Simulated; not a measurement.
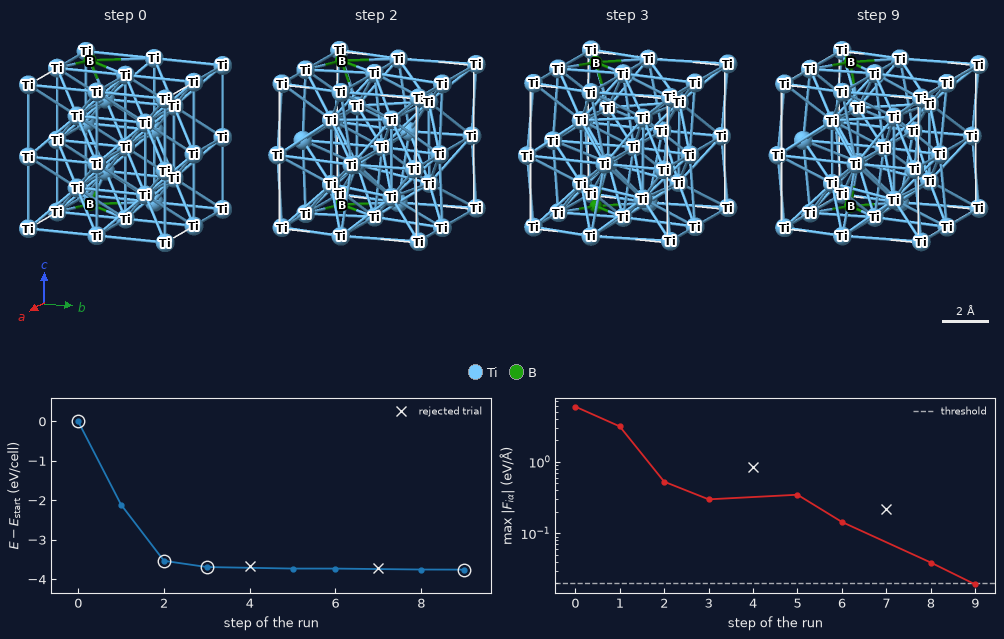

Frames of a relaxation of a defect cell of composition Ti₁₆B, marked on the history of the run. A ball-and-stick model of the cell of the calculation, seen slightly off an axis.

Case: B interstitial, charge +0, atoms relaxed.

All numbers below come from DFT PBE, scalar-relativistic, plane waves, PAW. Set-up: plane-wave cutoff 420 eV; k-point mesh 4 × 4 × 4; occupations gaussian; smearing width 0.1 eV; mesh shifted by (0.5, 0.5, 0.5); no spin polarisation; atoms relaxed in a fixed cell; force threshold 0.02 eV/Å; at most 60 steps.

### What happens along the run?

The energy falls by 3.753 eV per cell of the calculation in 7 accepted moves (9 points after the start). Largest force component: 5.9 eV/Å at the start, 0.019 eV/Å at the end. The line search rejected the trial steps at points 4, 7 of the run, counted from 0. The largest moves, 0.41 Å, are those of Ti atoms. Largest moves by element: Ti 0.41 Å, B 0.37 Å. The lattice vectors keep their values. Among the contacts that change: Ti–Ti 3.256 → 2.447 Å, B–Ti 2.921 → 2.265 Å, B–Ti 2.864 → 2.265 Å, Ti–Ti 3.256 → 3.779 Å. New near contacts form: Ti–Ti (3.26 → 2.45 Å). Among the angles between lasting bonds that change: Ti–B–Ti 129.7° → 160.2°, Ti–B–Ti 68.4° → 82.3°, Ti–B–Ti 69.0° → 82.4°. From step 0 to 2: a Ti atom moves most (0.33 Å), energy −3.530 eV per cell of the calculation. From step 2 to 3: the B atom moves most (0.20 Å), energy −0.158 eV per cell of the calculation. From step 3 to 9: the B atom moves most (0.16 Å), energy −65.6 meV per cell of the calculation.

Limits of the set-up: the periodic images lie only 6.5 Å apart, so the values are limited by the cell's size.

Timing: a run of the PBE relaxation behind this (17 atoms in its input) took 4.1 min of wall time on 4 threads of Intel Xeon Platinum 8488C (Sapphire Rapids), with a peak memory of 1.5 GiB. Launch command: `dft run input.yaml --threads 4 --pin off --max-ram 8192MiB --backend cpu --events-out ev --progress --plain --runs-dir out`. The host was shared with other jobs. The program was a development build.
